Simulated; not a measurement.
Single-point calculation of Nb₁₂SiO₃₀ (part 1 of 2)

- system: Nb₁₂SiO₃₀ (defect cell, 43 atoms in the cell)
- method: DFT PBE, scalar-relativistic, plane waves, PAW, spin-polarised

The structure derives from a Materials Project entry.

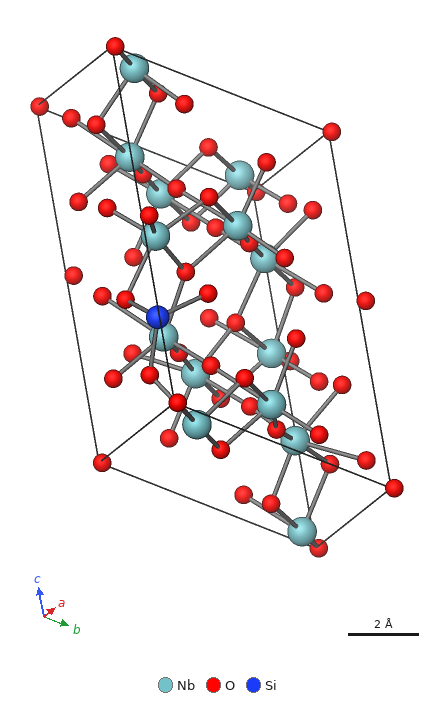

**Figure 1.** The structure as given in the input (ball-and-stick view of the cell of the calculation, seen at an oblique angle). An atom can appear more than once, as a periodic image.

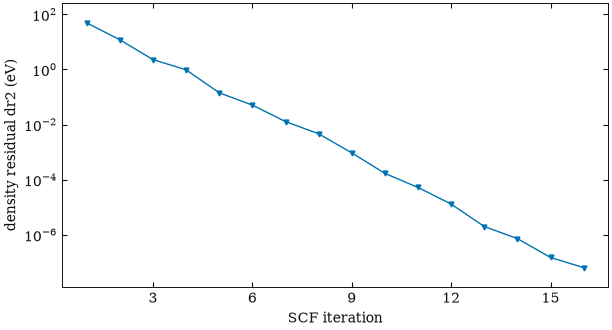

**Figure 2.** Convergence of the self-consistent field: density residual dr2 against the SCF iteration. The residual falls at every step.

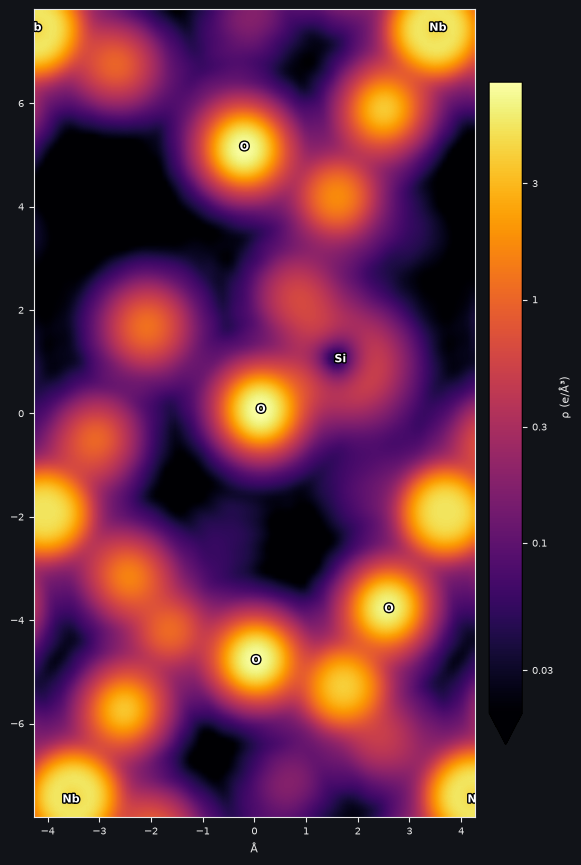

**Figure 3.** Valence electron density on the (011) plane of the calculation cell. Atoms in the plane: Nb, O and Si. Si–O (1.83 Å): the density is about 0.81 e/Å³ at the midpoint. Away from the nuclei the density in this plane falls to 0.003 e/Å³ at its lowest. The plotted fields are those of the smooth pseudo-waves, so they aren't physical inside the PAW spheres.

The input that produced these results follows, with the program's output.

## The input
```yaml
crystal:
  lattice:
    - [-6.444901, -1.929412, -4.018187]
    - [6.562584, -1.929412, -4.018187]
    - [-0.117684, -7.717648, 8.036373]
  atoms:
    - { symbol: Nb, position: [0.8324627646, 0.5506541315, 0.1548644276] }
    - { symbol: Nb, position: [0.1633221572, 0.8813061511, 0.4904789284] }
    - { symbol: Nb, position: [0.4959761886, 0.2186192142, 0.3222579536] }
    - { symbol: Nb, position: [0.4973060846, 0.20617203, 0.8234659655] }
    - { symbol: Nb, position: [0.8279053518, 0.5405930824, 0.6551352988] }
    - { symbol: Nb, position: [0.1650832554, 0.8768381482, 0.9890445643] }
    - { symbol: Nb, position: [0.8560234495, 0.153512328, -0.0003583129] }
    - { symbol: Nb, position: [0.1754629919, 0.4814452719, 0.3358710519] }
    - { symbol: Nb, position: [0.4890022108, 0.783355753, 0.1675370673] }
    - { symbol: Nb, position: [0.4940109474, 0.7897947908, 0.6793850216] }
    - { symbol: Nb, position: [0.8295214173, 0.1230865274, 0.5259996286] }
    - { symbol: Nb, position: [0.1744524904, 0.466199527, 0.8372923988] }
    - { symbol: O, position: [0.9828211593, 0.6965779252, 0.0797764999] }
    - { symbol: O, position: [0.3233965231, 0.0239426951, 0.4189040855] }
    - { symbol: O, position: [0.6525959707, 0.3613001804, 0.2492302709] }
    - { symbol: O, position: [0.6452252316, 0.3477184158, 0.7440748544] }
    - { symbol: O, position: [0.9686011235, 0.6857093823, 0.5757051427] }
    - { symbol: O, position: [0.3213170197, 0.0256175994, 0.9189273675] }
    - { symbol: O, position: [0.7384239915, 1.0129412248, 0.1247358646], spin: 0.2 }
    - { symbol: O, position: [-0.0084187246, 0.2651415159, 0.3713073342], spin: 0.2 }
    - { symbol: O, position: [0.3467239163, 0.6514405419, 0.2557322384] }
    - { symbol: O, position: [0.3423643557, 0.6373029224, 0.7547879389] }
    - { symbol: O, position: [0.6752584354, 0.9739657702, 0.5949582498] }
    - { symbol: O, position: [0.0059900915, 0.3063532192, 0.9105494406] }
    - { symbol: O, position: [0.0085812488, 0.0119732812, 0.0012323794] }
    - { symbol: O, position: [0.3394971759, 0.347498427, 0.3346770934] }
    - { symbol: O, position: [0.6324039552, 0.6391630983, 0.1399031871] }
    - { symbol: O, position: [0.6540031755, 0.6575866602, 0.6641846496] }
    - { symbol: O, position: [0.0212250906, 0.0279200193, 0.5284455381] }
    - { symbol: O, position: [0.3287509227, 0.3287950629, 0.8334594142] }
    - { symbol: O, position: [0.310173598, 0.6850454351, -0.003116055] }
    - { symbol: O, position: [0.6938687627, -0.0228049107, 0.335658317], spin: 0.2 }
    - { symbol: O, position: [0.9917949134, 0.3725487987, 0.1594141738], spin: 0.2 }
    - { symbol: O, position: [0.9809907164, 0.3581801911, 0.6662177967] }
    - { symbol: O, position: [0.2977913925, 0.6725727957, 0.5038545495] }
    - { symbol: O, position: [0.6394942984, 0.0073838464, 0.8425986039] }
    - { symbol: O, position: [0.3686390066, 0.987030415, 0.1706977849] }
    - { symbol: O, position: [0.6885810668, 0.3024973487, 0.4919120432] }
    - { symbol: O, position: [0.0178585853, 0.6515639566, 0.3332700823] }
    - { symbol: O, position: [0.0172876329, 0.6581504153, 0.829468509] }
    - { symbol: O, position: [0.3478362506, 0.976944392, 0.6678692478] }
    - { symbol: O, position: [0.68728122, 0.3216476506, 0.9980171581] }
    - { symbol: Si, position: [0.8934525775, 0.0364039822, 0.2666205922], spin: 0.2 }
magnetization:
  spin_polarized: true
basis:
  ecutwfc: 420
  fft_grid_basis: typed
kpoints:
  mp_grid: { grid: [2, 2, 1] }
hamiltonian:
  xc: pbe
  pseudopotentials: { kind: paw }
scf:
  occupations: { method: gaussian, width: 0.05 }
output:
  forces: true
  stress: false
  eigenvalues: true
  bader: true
  write_density: true
  volumetric_format: npy
  populations: true
```

Run as:
```bash
dft run input.yaml --threads 4 --pin off --max-ram 10240MiB --backend cpu --events-out ev --progress --plain --runs-dir out
```

## The program's output
```
Engine: dft, aarch64-unknown-linux-gnu
Pseudopotentials: kind: paw
Pseudopotential: Nb, paw, valence charge 13, recommended cutoff 420 eV (normal), Nb.paw
Pseudopotential: O, paw, valence charge 6, recommended cutoff 420 eV (normal), O.paw
Pseudopotential: Si, paw, valence charge 4, recommended cutoff 420 eV (normal), Si.paw
Functional definition: PBE
  parameter kappa = 0.804
  parameter beta = 0.06672455060314922
  exchange = pbe_x(kappa = kappa, mu = beta*pi^2/3)
  correlation = pbe_c(beta = beta)
Crystal: 43 atoms, lattice volume = 605.062 Å³
Basis set: ecut = 420 eV, 11793 PW (Γ), exchange–correlation on 108×108×150 points (8 copies of the dense FFT grid, shifted against one another)
Bands: 214, of which v1, the nominal top of the filled ones, is band 170 counted from 1 (169 counted from 0)
Symmetry: 1 space group operations
Space group: P1 (ITA 1), of the structure as read, at distance tolerance 8.5e-5 Å
Magnetic group: BNS 1.1 (UNI 1), of the structure as read, at distance tolerance 8.5e-5 Å
k-points: 4
Non-local potential: Nb, projectors of the file, l = 0: 3, l = 1: 2, l = 2: 2, l = 3: 1
Non-local potential: O, projectors of the file, l = 0: 2, l = 1: 2, l = 2: 1
Non-local potential: Si, projectors of the file, l = 0: 2, l = 1: 2, l = 2: 2
PAW form: soft (Blöchl's): semilocal exchange-correlation on the pseudo side does not see the compensation charge
PAW one-centre angular grid: Nb, 590 points (default); XC on 64 Gauss nodes
PAW one-centre angular grid: O, 110 points (default); XC on 64 Gauss nodes
PAW one-centre angular grid: Si, 110 points (default); XC on 64 Gauss nodes
Initial density: superposition of atomic densities (chi_scale 0.1, normalization cell, long waves kept (reshape's long-wave potential 0.09 eV rms))
Starting moments: Σ|m| = 1 μB on 5 of 43 sites
Initial wavefunctions: pseudopotential atomic-orbital guess
Functional: x = pbe(κ = 0.804, μ = 0.2195149727645171), c = pbe(β = 0.06672455060314922)
SCF iter   1: F=—  HF=-72319.292336 eV  |F-HF|=—  |Δ(HF+E_count)|=         —  Δρ=4.41e-2 (↑4.39e-2 ↓4.41e-2)  dr2=4.90e1  dr2_m=1.19e-1  M=0.025 μB ∫|m|=0.132 μB  β_m=0.30  ethr=3.10e-3  ⟨swp⟩=6.0  Hψ=5888  notcnv=0  defer=64
Mixer restart at iter 1: flushing history
preconditioner: auto → Kerker (q_TF=auto, 2.478 Å⁻¹)  [metal: Δε(μ)=0.038 eV  Ē_g=11.470 eV  σ=0.050 eV  W_gap=0.41  n_scr=152 (ndim 8)  ℏωp=23.6 eV  f_vac=0.075  D(μ)=12.17/eV (n_scr^D=78)]
spin=Collinear: Kerker preconditioning applied to the charge; magnetization (m = ρ↑ − ρ↓) channel mixes plain (no charge-response kernel on spin).
SCF iter   2: F=—  HF=-72316.208966 eV  |F-HF|=—  |Δ(HF+E_count)|=    3.08e0  Δρ=2.42e-2 (↑2.34e-2 ↓2.42e-2)  dr2=1.19e1  dr2_m=6.31e-2  M=0.010 μB ∫|m|=0.105 μB  β_m=0.42  ethr=3.10e-3  ⟨swp⟩=2.0  Hψ=2868  notcnv=0  defer=288
preconditioner: auto → Resta (q_TF=auto, 2.478 Å⁻¹)  ε∞=5.6  [insulator: Δε(μ)=0.081 eV  Ē_g=10.956 eV  σ=0.050 eV  W_gap=0.74  n_scr=152 (ndim 8)  ℏωp=23.6 eV  f_vac=0.081  D(μ)=7.30/eV (n_scr^D=28)  ε∞_Penn≈5.6]
spin=Collinear: Resta preconditioning applied to the charge; magnetization (m = ρ↑ − ρ↓) channel mixes plain (no charge-response kernel on spin).
SCF iter   3: F=—  HF=-72320.653466 eV  |F-HF|=—  |Δ(HF+E_count)|=    4.44e0  Δρ=1.26e-2 (↑1.21e-2 ↓1.26e-2)  dr2=2.28e0  dr2_m=1.37e-2  M=0.001 μB ∫|m|=0.061 μB  β_m=0.68  ethr=3.10e-3  ⟨swp⟩=3.0  Hψ=3004  notcnv=0  defer=283
SCF iter   4: F=—  HF=-72322.401498 eV  |F-HF|=—  |Δ(HF+E_count)|=    1.75e0  Δρ=4.81e-3 (↑4.81e-3 ↓4.75e-3)  dr2=9.68e-1  dr2_m=7.67e-5  M=-0.000 μB ∫|m|=0.013 μB  β_m=0.60  ethr=6.71e-4  ⟨swp⟩=2.0  Hψ=2757  notcnv=0  defer=283
SCF iter   5: F=—  HF=-72322.290381 eV  |F-HF|=—  |Δ(HF+E_count)|=   1.11e-1  Δρ=1.84e-3 (↑1.84e-3 ↓1.82e-3)  dr2=1.42e-1  dr2_m=2.94e-5  M=-0.001 μB ∫|m|=0.007 μB  β_m=0.69  ethr=2.85e-4  ⟨swp⟩=2.2  Hψ=2060  notcnv=0  defer=278
SCF iter   6: F=—  HF=-72322.358454 eV  |F-HF|=—  |Δ(HF+E_count)|=   6.81e-2  Δρ=1.19e-3 (↑1.19e-3 ↓1.19e-3)  dr2=5.08e-2  dr2_m=3.42e-6  M=-0.000 μB ∫|m|=0.003 μB  β_m=0.65  ethr=4.16e-5  ⟨swp⟩=2.0  Hψ=2732  notcnv=0  defer=278
SCF iter   7: F=—  HF=-72322.367094 eV  |F-HF|=—  |Δ(HF+E_count)|=   8.64e-3  Δρ=5.30e-4 (↑5.30e-4 ↓5.27e-4)  dr2=1.28e-2  dr2_m=6.06e-7  M=-0.000 μB ∫|m|=0.001 μB  β_m=0.76  ethr=1.50e-5  ⟨swp⟩=2.0  Hψ=2410  notcnv=0  defer=278
SCF iter   8: F=—  HF=-72322.374588 eV  |F-HF|=—  |Δ(HF+E_count)|=   7.49e-3  Δρ=3.44e-4 (↑3.42e-4 ↓3.44e-4)  dr2=4.63e-3  dr2_m=7.93e-8  M=-0.000 μB ∫|m|=0.001 μB  β_m=0.70  ethr=3.77e-6  ⟨swp⟩=2.0  Hψ=2456  notcnv=0  defer=278
SCF iter   9: F=—  HF=-72322.376355 eV  |F-HF|=—  |Δ(HF+E_count)|=   1.77e-3  Δρ=1.65e-4 (↑1.65e-4 ↓1.65e-4)  dr2=9.39e-4  dr2_m=5.46e-8  M=0.000 μB ∫|m|=0.000 μB  β_m=0.67  ethr=1.36e-6  ⟨swp⟩=2.0  Hψ=2460  notcnv=0  defer=278
SCF iter  10: F=—  HF=-72322.376682 eV  |F-HF|=—  |Δ(HF+E_count)|=   3.28e-4  Δρ=7.60e-5 (↑7.60e-5 ↓7.47e-5)  dr2=1.69e-4  dr2_m=3.56e-8  M=0.000 μB ∫|m|=0.000 μB  β_m=0.72  ethr=2.76e-7  ⟨swp⟩=2.0  Hψ=2453  notcnv=0  defer=278
SCF iter  11: F=—  HF=-72322.376859 eV  |F-HF|=—  |Δ(HF+E_count)|=   1.76e-4  Δρ=4.07e-5 (↑4.07e-5 ↓4.04e-5)  dr2=5.21e-5  dr2_m=9.12e-9  M=0.000 μB ∫|m|=0.000 μB  β_m=0.70  ethr=4.98e-8  ⟨swp⟩=2.0  Hψ=2476  notcnv=0  defer=278
SCF iter  12: F=—  HF=-72322.376749 eV  |F-HF|=—  |Δ(HF+E_count)|=   1.10e-4  Δρ=2.21e-5 (↑2.20e-5 ↓2.21e-5)  dr2=1.30e-5  dr2_m=1.43e-9  M=0.000 μB ∫|m|=0.000 μB  β_m=0.67  ethr=1.53e-8  ⟨swp⟩=2.0  Hψ=2588  notcnv=0  defer=278
SCF iter  13: F=—  HF=-72322.376755 eV  |F-HF|=—  |Δ(HF+E_count)|=   6.07e-6  Δρ=8.01e-6 (↑7.95e-6 ↓8.01e-6)  dr2=1.99e-6  dr2_m=2.59e-10  M=0.000 μB ∫|m|=0.000 μB  β_m=0.71  ethr=3.81e-9  ⟨swp⟩=2.0  Hψ=2420  notcnv=0  defer=278
SCF iter  14: F=—  HF=-72322.376757 eV  |F-HF|=—  |Δ(HF+E_count)|=   1.78e-6  Δρ=4.78e-6 (↑4.76e-6 ↓4.78e-6)  dr2=7.28e-7  dr2_m=2.42e-11  M=0.000 μB ∫|m|=0.000 μB  β_m=0.69  ethr=5.85e-10  ⟨swp⟩=2.0  Hψ=2490  notcnv=0  defer=278
SCF iter  15: F=—  HF=-72322.376757 eV  |F-HF|=—  |Δ(HF+E_count)|=   3.26e-7  Δρ=1.98e-6 (↑1.98e-6 ↓1.98e-6)  dr2=1.50e-7  dr2_m=4.83e-12  M=0.000 μB ∫|m|=0.000 μB  β_m=0.66  ethr=2.14e-10  ⟨swp⟩=2.0  Hψ=2490  notcnv=0  defer=278
SCF iter  16: F=-72322.376757 eV  HF=-72322.376757 eV  |F-HF|=3.32e-8  |Δ(HF+E_count)|=   4.52e-8  Δρ=1.28e-6 (↑1.28e-6 ↓1.27e-6)  dr2=6.43e-8  dr2_m=5.37e-12  M=0.000 μB ∫|m|=0.000 μB  ethr=2.94e-11  ⟨swp⟩=10.5  Hψ=6536  notcnv=0
SCF 1 converged in 16 iterations: F = -72322.376757 eV  dr2 = 6.43e-8
  greatest PAW one-centre occupation: 0.999 electrons in one spin orbital (limit 2), on the Nb atom at site 7 (counted from 0), in its partial waves of l = 0
WARN: the starting moments were not kept: the SCF closed with an absolute magnetisation of 5.5e-6 μB, where they sum to 1 μB in size (5 sites). That is at most 0.1 of that sum. Measured as dr2_m measures the in/out step, that magnetisation stands 1.2e-12 eV from none, at or under the dr2_threshold of 1.0e-7 eV: it is no larger than a step whose dr2_m would equal this threshold. The system may hold no moment; this SCF shows only that its start led to no more than that. To try another start: raise the starting moments (crystal.atoms[].spin, magnetization.per_species, magnetization.initial_magnetization, or on a non-collinear deck that types none of these the spinor_matrix: blocks that start its atoms; where the total moment is fixed, keep their sum and leave initial_magnetization as it is; typed ones take the place of any that the run laid by itself, positive ones on a crystal's lanthanoids without a Hubbard term where scf.initial_density.shell_occupations: [] is typed) or, if the notice of its spin-set hold's release reads "site moments contracting" or "site moments show no strong build", lengthen the hold (scf.mixing.spin_hold: { on: { confirm: 4 } }). Each may lead to a state that holds a moment. A second SCF, from the converged charge density, with the starting moments and any scf.initial_density.shell_occupations laid on it anew, would have followed, and was not run: the deck does not ask for one (magnetization.retry_lost_moments is false, the default). To let it run, set magnetization.retry_lost_moments: true and run the deck again, where that key's refused combinations let it; where memory then withholds it, that run's warning says so.
SCF converged after 16 iterations
Magnetization: 0.0000 μB (170.0000 up, 170.0000 down)
Absolute magnetization: 0.0000 μB (∫|ρ↑−ρ↓|, with the PAW one-centre terms)
Spin contamination: 0.0000 ħ² per cell (⟨S²⟩ above its minimum at these occupations)
Per-site moments (μB) at R_I (Å): [(6.246576113153302e-8, 0.7400129788796503), (5.542821459537149e-8, 0.7400045256740031), (5.322713358048496e-8, 0.7386794182536415), (-1.72375336790441e-8, 0.7433340701682297), (-6.851372595512662e-8, 0.7378305899088161), (1.4076901917406629e-8, 0.738314536840834), (-7.05796165335733e-8, 0.7890391966323795), (7.806481400432494e-11, 0.8006988026649912), (9.648729258477972e-8, 0.7496478547237867), (-9.493733957839201e-8, 0.7541912517386496), (6.166943352506826e-8, 0.7317923406553015), (-5.040992870084223e-8, 0.7830424475976843), (-6.310179222910876e-8, 0.7400129788796503), (-6.476043694548347e-8, 0.7400045256740031), (-3.040679288422904e-8, 0.7386794182536415), (-5.143629408238193e-9, 0.7433340701682297), (3.410867900004603e-8, 0.7378305899088161), (-5.61553426706865e-9, 0.738314536840834), (3.0417982547102074e-7, 0.7137126112529375), (2.960034109563742e-7, 0.7175358196612766), (-1.0552053334278945e-7, 0.7496478547237867), (3.154998588054523e-8, 0.7541912517386496), (-2.8163363333523186e-8, 0.7317923406553015), (-7.179247213648045e-8, 0.7876057861545458), (-3.980208387901718e-8, 0.7852647095239675), (-6.239952771841929e-8, 0.7694114150926107), (-8.920430804659986e-8, 0.7805539204183284), (7.325787891066709e-8, 0.7886285540756529), (-8.589134208024798e-8, 0.786842251555176), (1.4867227931761256e-8, 0.7830424475976843), (-2.2061236502397546e-8, 0.8013208063447707), (2.1807408023324706e-7, 0.7533705818115932), (3.2192941996352166e-7, 0.8242700761497848), (-9.861258775791082e-9, 0.806860615021147), (-3.872502796023219e-8, 0.8064201496420168), (-1.648766551528018e-8, 0.8146008763165482), (-2.719821399741704e-8, 0.8231694581210953), (-6.9472077338419955e-9, 0.821366357334411), (-3.678485881425952e-8, 0.836150596856654), (4.910701895809257e-9, 0.8253228649041243), (-5.626510929545659e-9, 0.8327568513963685), (-3.282249638171551e-8, 0.8268462353550281), (-3.7327443114858276e-8, 0.7137126112529375)]
Free energy (F): -72322.376757 eV
Harris-Foulkes:  -72322.376757 eV  (|F-HF|=3.32e-8)
Internal energy: -72322.374270 eV  (E = F + TS)
E sigma→0 (E₀):  -72322.375514 eV
Entropy (-TS):   -0.002488 eV (-0.058 meV/atom)
Fermi energy:    8.981007 eV
--- Per-component energies (eV) ---
  E_band       = -2856.494819
  E_kinetic    = 10003.095484
  E_local      = -28020.587563  (includes V_loc(G=0)·N_el)
  E_nonlocal   = 2846.799703
  E_hartree    = 10033.049969
  E_xc         = -4365.574590
  E_vxc        = -5411.274296  (∫ρ·V_xc dr)
  E_paw        = -42116.750237  (= ΣΔE_a)
  E_vpaw       = -2340.700977  (= ΣTr[D̂ρ^β])
  E_aug_tail   = 0.073553  (compensation charges beyond the density's cutoff)
  E_ewald      = -20702.480588
  E_smearing   = -0.002488  (= −TS)
  E_closure    = -0.000000  (closes the sum)
  Σ components = -72322.376757   (vs F -72322.376757, Δ=0.00e0)
```

The run behind this (43 atoms in its input) took 2.6 min of wall time on 4 threads of Arm Neoverse V1, with a peak memory of 2.7 GiB. The host was shared, so the time is rough. The program was a development build.
